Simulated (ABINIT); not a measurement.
**Run report: WS$_{2}$, single-point calculation**

The run: single-point calculation of WS$_{2}$ (P-6m2, 3 atoms in the cell). Method and program: Kohn-Sham DFT of a periodic cell, LDA, PseudoDojo NC SR LDA v0.4.1 standard, no spin polarisation (ABINIT 10.8.3).

The structure derives from a Materials Project entry.

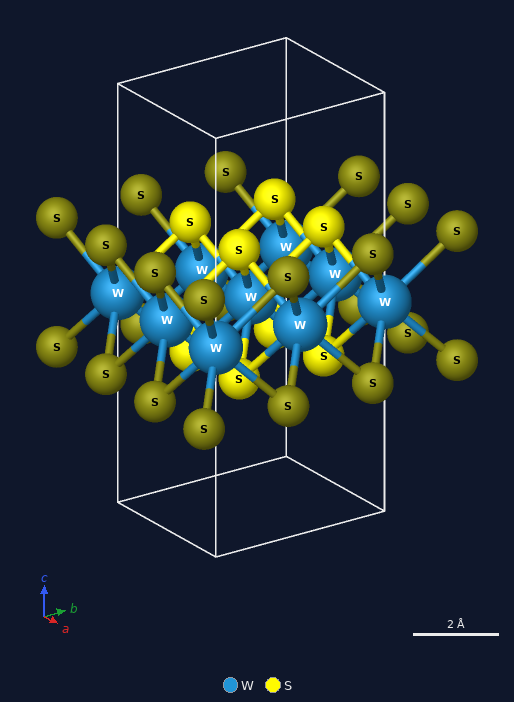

*The input geometry (ball-and-stick view of the 2 × 2 repeat of the cell, with the vacuum cut short, seen slightly off an axis; neighbours outside the cell are drawn fainter). An atom can appear more than once, as a periodic image.*

Near neighbours in the periodic cell (some may lie outside the picture): W has 6 S at 2.41 Å; S has 3 W at 2.41 Å.

The input:
```
pp_dirpath "./"
pseudos "W.upf, S.upf"

acell 3*1.0 Angstrom
rprim
     3.1835163552     0.0000000000     0.0000000000
    -1.5917581776     2.7570060369     0.0000000000
     0.0000000000     0.0000000000    16.9505778900
ntypat 2
znucl 74 16
natom 3
typat 1 2 2
xred
     0.0000000000     0.0000000000     0.0000000000
     0.3333333333     0.6666666667     0.0920005100
     0.3333333333     0.6666666667     0.9079994900

ecut 30.0

kptopt 1
ngkpt 8 8 2
nshiftk 1
shiftk 0.0 0.0 0.0

ixc 7

nband 17
occopt 3
tsmear 0.05 eV

nstep 100
tolvrs 1.0e-10

iomode 3
prtwf 0
prteig 0
prtebands 0
prtden 1
prtvha 1
prtvclmb 1
prtpot 1
prtelf 1
```

Run on 4 threads of AMD EPYC (Zen 3), 32 GiB of memory available, shared host.

Launch command:
```bash
mpirun --bind-to none -np 4 abinit run.abi > log 2>&1
```

The program's output:
```
.Version 10.8.3 of ABINIT
 Symmetries : space group P-6 m 2 (#187); Bravais hP (primitive hexag.)
================================================================================
 Values of the parameters that define the memory need of the present run
     intxc =       0    ionmov =       0      iscf =       7    lmnmax =       8
     lnmax =       8     mgfft =     160  mpssoang =       4    mqgrid =    7898
     natom =       3  nloc_mem =       1    nspden =       1   nspinor =       1
    nsppol =       1      nsym =      12    n1xccc =    2501    ntypat =       2
    occopt =       3   xclevel =       1
       mpw =        7931          nfft =      144000          nkpt =          20
================================================================================
================================================================================

--------------------------------------------------------------------------------
------------- Echo of variables that govern the present computation ------------
--------------------------------------------------------------------------------
 -outvars: echo values of preprocessed input variables --------
            acell      1.8897261259E+00  1.8897261259E+00  1.8897261259E+00 Bohr
              amu      1.83850000E+02  3.20660000E+01
             ecut      3.00000000E+01 Hartree
              ixc           7
         kptrlatt        8    0    0      0    8    0      0    0    2
          kptrlen      4.81277922E+01
            natom           3
            nband          17
            ngfft          30      30     160
             nkpt          20
            nstep         100
             nsym          12
           ntypat           2
           occopt           3
        prtebands           0
           prteig           0
           prtelf           1
           prtpot           1
         prtvclmb           1
           prtvha           1
            prtwf           0
            rprim      3.1835163552E+00  0.0000000000E+00  0.0000000000E+00
                      -1.5917581776E+00  2.7570060369E+00  0.0000000000E+00
                       0.0000000000E+00  0.0000000000E+00  1.6950577890E+01
          spgroup         187
           tolvrs      1.00000000E-10
           tsmear      1.83746611E-03 Hartree
            typat      1  2  2
           xangst      0.0000000000E+00  0.0000000000E+00  0.0000000000E+00
                       1.9427077153E-17  1.8380040246E+00  1.5594618107E+00
                       1.9427077153E-17  1.8380040246E+00  1.5391116079E+01
            xcart      0.0000000000E+00  0.0000000000E+00  0.0000000000E+00
                       3.6711855247E-17  3.4733242248E+00  2.9469557260E+00
                       3.6711855247E-17  3.4733242248E+00  2.9084994162E+01
             xred      0.0000000000E+00  0.0000000000E+00  0.0000000000E+00
                       3.3333333333E-01  6.6666666667E-01  9.2000510000E-02
                       3.3333333333E-01  6.6666666667E-01  9.0799949000E-01
            znucl       74.00000   16.00000

================================================================================

 chkinp: Checking input parameters for consistency.

================================================================================
== DATASET  1 ==================================================================

--- !DatasetInfo
iteration_state: {dtset: 1, }
dimensions: {natom: 3, nkpt: 20, mband: 17, nsppol: 1, nspinor: 1, nspden: 1, mpw: 7931, }
cutoff_energies: {ecut:  30.0, pawecutdg:  -1.0, }
electrons: {nelect:   2.60000000E+01, charge:   0.00000000E+00, occopt:   3.00000000E+00, tsmear:   1.83746611E-03, }
meta: {optdriver: 0, ionmov: 0, optcell: 0, iscf: 7, paral_kgb: 0, }
...

 Exchange-correlation functional for the present dataset will be:
  LDA: Perdew-Wang 92 LSD fit to Ceperley-Alder data - ixc=7
  J.P.Perdew and Y.Wang, PRB 45, 13244 (1992)

 Real(R)+Recip(G) space primitive vectors, cartesian coordinates (Bohr,Bohr^-1):
 R(1)=  6.0159740  0.0000000  0.0000000  G(1)=  0.1662241  0.0959695  0.0000000
 R(2)= -3.0079870  5.2099863  0.0000000  G(2)=  0.0000000  0.1919391  0.0000000
 R(3)=  0.0000000  0.0000000 32.0319499  G(3)=  0.0000000  0.0000000  0.0312188
 Unit cell volume ucvol=  1.0039820E+03 bohr^3
 Angles (23,13,12)=  9.00000000E+01  9.00000000E+01  1.20000000E+02 degrees

 getcut: wavevector=  0.0000  0.0000  0.0000  ngfft=  30  30 160
         ecut(hartree)=     30.000   => boxcut(ratio)=   2.02400

--- Pseudopotential description ------------------------------------------------
- pspini: atom type   1  psp file is ./W.upf
12 -1012 3 -1 1380                            pspcod,pspxc,lmax,lloc,mmax
     nproj     2     2     2     2

- pspini: atom type   2  psp file is ./S.upf
12 -1012 2 -1 1132                            pspcod,pspxc,lmax,lloc,mmax
     nproj     2     2     2     0

   7.42794390E+02                                ecore*ucvol(ha*bohr**3)
--------------------------------------------------------------------------------

================================================================================

--- !BeginCycle
iteration_state: {dtset: 1, }
solver: {iscf: 7, nstep: 100, nline: 4, wfoptalg: 0, }
tolerances: {tolvrs: 1.00E-10, }
...

     iter   Etot(hartree)      deltaE(h)  residm     vres2
 ETOT  1  -98.028559133172    -9.803E+01 5.514E-02 1.395E+02
 ETOT  2  -97.977255922794     5.130E-02 2.531E-02 2.404E+03
 ETOT  3  -98.132628070740    -1.554E-01 1.539E-02 2.137E+02
 ETOT  4  -98.136888086340    -4.260E-03 1.603E-03 8.576E+01
 ETOT  5  -98.137629972801    -7.419E-04 3.656E-04 3.610E+01
 ETOT  6  -98.137649634719    -1.966E-05 4.278E-04 2.855E+01
 ETOT  7  -98.137749558321    -9.992E-05 1.445E-04 1.398E+01
 ETOT  8  -98.137758145915    -8.588E-06 3.259E-04 9.373E+00
 ETOT  9  -98.137761537938    -3.392E-06 1.109E-04 5.547E+00
 ETOT 10  -98.137764013942    -2.476E-06 2.279E-04 3.005E+00
 ETOT 11  -98.137765146597    -1.133E-06 7.618E-05 6.028E-01
 ETOT 12  -98.137766035765    -8.892E-07 1.460E-04 1.033E-02
 ETOT 13  -98.137766049887    -1.412E-08 4.903E-05 7.626E-05
 ETOT 14  -98.137766051068    -1.182E-09 9.132E-05 1.900E-06
 ETOT 15  -98.137766051104    -3.537E-11 3.030E-05 1.304E-06
 ETOT 16  -98.137766051157    -5.360E-11 5.546E-05 2.288E-08
 ETOT 17  -98.137766051151     6.494E-12 1.816E-05 4.963E-08
 ETOT 18  -98.137766051142     8.967E-12 3.302E-05 1.176E-08
 ETOT 19  -98.137766051145    -3.737E-12 1.071E-05 1.862E-09
 ETOT 20  -98.137766051111     3.398E-11 1.943E-05 2.783E-10
 ETOT 21  -98.137766051135    -2.325E-11 6.255E-06 5.712E-11

 At SCF step   21       vres2   =  5.71E-11 < tolvrs=  1.00E-10 =>converged.

 Compute ELF
--------------------------------------------------------------------------------

 Compute kinetic energy density

 Compute gradient of the electron density
 Electron Localization Function (ELF) [min:0;max:1]
)     Maximum=    9.5106E-01  at reduced coord.    0.3333    0.6667    0.8563
)     Minimum=    0.0000E+00  at reduced coord.    0.0000    0.0000    0.4000
   Integrated=    1.6740E+02

--------------------------------------------------------------------------------
 End of ELF section

 Cartesian components of stress tensor (hartree/bohr^3)
  sigma(1 1)=  8.77135710E-05  sigma(3 2)=  0.00000000E+00
  sigma(2 2)=  8.77135711E-05  sigma(3 1)=  0.00000000E+00
  sigma(3 3)=  5.11352013E-05  sigma(2 1)=  0.00000000E+00

--- !ResultsGS
iteration_state: {dtset: 1, }
comment   : Summary of ground state results
lattice_vectors:
- [  6.0159740,   0.0000000,   0.0000000, ]
- [ -3.0079870,   5.2099863,   0.0000000, ]
- [  0.0000000,   0.0000000,  32.0319499, ]
lattice_lengths: [   6.01597,    6.01597,   32.03195, ]
lattice_angles: [ 90.000,  90.000, 120.000, ] # degrees, (23, 13, 12)
lattice_volume:   1.0039820E+03
convergence: {deltae: -2.325E-11, res2:  5.712E-11, residm:  6.255E-06, diffor: null, }
etotal    :  -9.81377661E+01
entropy   :   0.00000000E+00
fermie    :   8.65969728E-03
cartesian_stress_tensor: # hartree/bohr^3
- [  8.77135710E-05,   0.00000000E+00,   0.00000000E+00, ]
- [  0.00000000E+00,   8.77135711E-05,   0.00000000E+00, ]
- [  0.00000000E+00,   0.00000000E+00,   5.11352013E-05, ]
pressure_GPa:  -2.2219E+00
xred      :
- [  0.0000E+00,   0.0000E+00,   0.0000E+00,  W]
- [  3.3333E-01,   6.6667E-01,   9.2001E-02,  S]
- [  3.3333E-01,   6.6667E-01,   9.0800E-01,  S]
cartesian_forces: # hartree/bohr
- [ -7.16132140E-28,  -4.13459084E-28,  -5.78241159E-19, ]
- [  3.58066070E-28,   2.06729542E-28,  -8.38390503E-03, ]
- [  3.58066070E-28,   2.06729542E-28,   8.38390503E-03, ]
force_length_stats: {min:   5.78241159E-19, max:   8.38390503E-03, mean:   5.58927002E-03, }
...

 Integrated electronic density in atomic spheres:
 ------------------------------------------------
 Atom  Sphere_radius  Integrated_density
    1        2.00000         10.13865778
    2        2.00000          3.95831170
    3        2.00000          3.95831170
================================================================================

 ----iterations are completed or convergence reached----

 Mean square residual over all n,k,spin=   19.016E-09; max=  62.546E-07
 reduced coordinates (array xred) for    3 atoms
       0.000000000000      0.000000000000      0.000000000000
       0.333333333333      0.666666666667      0.092000510000
       0.333333333333      0.666666666667      0.907999490000
 rms dE/dt=  1.2660E-01; max dE/dt=  2.6855E-01; dE/dt below (all hartree)
    1       0.000000000000      0.000000000000      0.000000000000
    2       0.000000000000      0.000000000000      0.268552825789
    3       0.000000000000      0.000000000000     -0.268552825789

 cartesian coordinates (angstrom) at end:
    1      0.00000000000000     0.00000000000000     0.00000000000000
    2      0.00000000000000     1.83800402460000     1.55946181067472
    3      0.00000000000000     1.83800402460000    15.39111607932527

 cartesian forces (hartree/bohr) at end:
    1     -0.00000000000000    -0.00000000000000    -0.00000000000000
    2      0.00000000000000     0.00000000000000    -0.00838390503007
    3      0.00000000000000     0.00000000000000     0.00838390503007
 frms,max,avg= 3.9522107E-03 8.3839050E-03   0.000E+00  0.000E+00  0.000E+00 h/b

 cartesian forces (eV/Angstrom) at end:
    1     -0.00000000000000    -0.00000000000000    -0.00000000000000
    2      0.00000000000000     0.00000000000000    -0.43111773046351
    3      0.00000000000000     0.00000000000000     0.43111773046351
 frms,max,avg= 2.0323085E-01 4.3111773E-01   0.000E+00  0.000E+00  0.000E+00 e/A
 length scales=  1.889726125908  1.889726125908  1.889726125908 bohr
              =  1.000000000000  1.000000000000  1.000000000000 angstroms
 Fermi (or HOMO) energy (hartree) =   0.00866   Average Vxc (hartree)=  -0.17356
 Eigenvalues (hartree) for nkpt=  20  k points:
 kpt#   1, nband= 17, wtk=  0.00781, kpt=  0.0000  0.0000  0.0000 (reduced coord)
  -2.74610   -1.43174   -1.42585   -1.42585   -0.56749   -0.50550   -0.25941   -0.13323
  -0.13323   -0.10240   -0.08737   -0.08737   -0.02745    0.07891    0.07891    0.08624
   0.08624
      occupation numbers for kpt#   1
   2.00000    2.00000    2.00000    2.00000    2.00000    2.00000    2.00000    2.00000
   2.00000    2.00000    2.00000    2.00000    2.00000    0.00000    0.00000    0.00000
   0.00000
 prteigrs : prtvol=0 or 1, do not print more k-points.

--- !EnergyTerms
iteration_state     : {dtset: 1, }
comment             : Components of total free energy in Hartree
kinetic             :  2.80938546870603E+01
hartree             :  2.16351969052557E+02
xc                  : -2.28203497356694E+01
Ewald energy        :  1.40856069218041E+02
psp_core            :  7.39848335986339E-01
local_psp           : -4.77123300107626E+02
non_local_psp       :  1.57641424985260E+01
internal            : -9.81377660511242E+01
'-kT*entropy'       : -1.04752382810511E-11
total_energy        : -9.81377660511347E+01
total_energy_eV     : -2.67046465733515E+03
band_energy         : -1.80993463872511E+01
...

 Cartesian components of stress tensor (hartree/bohr^3)
  sigma(1 1)=  8.77135710E-05  sigma(3 2)=  0.00000000E+00
  sigma(2 2)=  8.77135711E-05  sigma(3 1)=  0.00000000E+00
  sigma(3 3)=  5.11352013E-05  sigma(2 1)=  0.00000000E+00

-Cartesian components of stress tensor (GPa)         [Pressure= -2.2219E+00 GPa]
- sigma(1 1)=  2.58062236E+00  sigma(3 2)=  0.00000000E+00
- sigma(2 2)=  2.58062236E+00  sigma(3 1)=  0.00000000E+00
- sigma(3 3)=  1.50444956E+00  sigma(2 1)=  0.00000000E+00

== END DATASET(S) ==============================================================
================================================================================

 -outvars: echo values of variables after computation  --------
            acell      1.8897261259E+00  1.8897261259E+00  1.8897261259E+00 Bohr
           etotal     -9.8137766051E+01
            fcart     -7.1613214028E-28 -4.1345908398E-28 -5.7824115866E-19
                       3.5806607014E-28  2.0672954199E-28 -8.3839050301E-03
                       3.5806607014E-28  2.0672954199E-28  8.3839050301E-03
            rprim      3.1835163552E+00  0.0000000000E+00  0.0000000000E+00
                      -1.5917581776E+00  2.7570060369E+00  0.0000000000E+00
                       0.0000000000E+00  0.0000000000E+00  1.6950577890E+01
           strten      8.7713571036E-05  8.7713571076E-05  5.1135201303E-05
                       0.0000000000E+00  0.0000000000E+00  0.0000000000E+00
           xangst      0.0000000000E+00  0.0000000000E+00  0.0000000000E+00
                       1.9427077153E-17  1.8380040246E+00  1.5594618107E+00
                       1.9427077153E-17  1.8380040246E+00  1.5391116079E+01
             xred      0.0000000000E+00  0.0000000000E+00  0.0000000000E+00
                       3.3333333333E-01  6.6666666667E-01  9.2000510000E-02
                       3.3333333333E-01  6.6666666667E-01  9.0799949000E-01
 Calculation completed.
```

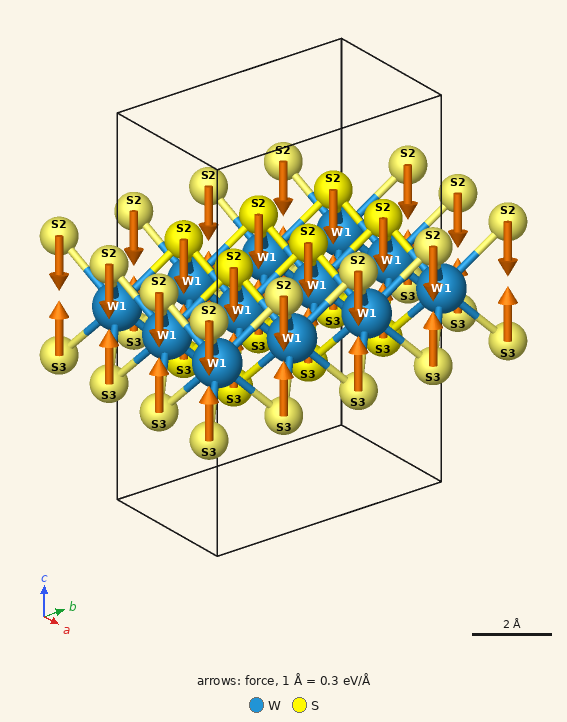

*Forces on the atoms as orange arrows (ball-and-stick view of the 2 × 3 repeat of the cell, with the vacuum cut short, seen slightly off an axis; neighbours outside the cell are drawn fainter; atoms are numbered from 1 in the order of the input).*

The largest act on S2, S3 (0.43 eV/Å). The geometry is not a stationary point of this energy.

Key numbers:

```csv
quantity,value
outcome,converged
space group (tolerance 0.01 Å),P-6m2 (187)
electrons treated,26
free energy,−2670.4647 eV
Fermi energy,0.236 eV
gap on the k-point mesh,2.05 eV
pressure,−2.22 GPa
largest force (length of the vector),0.431 eV/Å
wall time,56 s (CPU time 3.7 min)
peak memory,0.4 GiB
```

Remarks:

Spin–orbit coupling is left out, which matters for W.
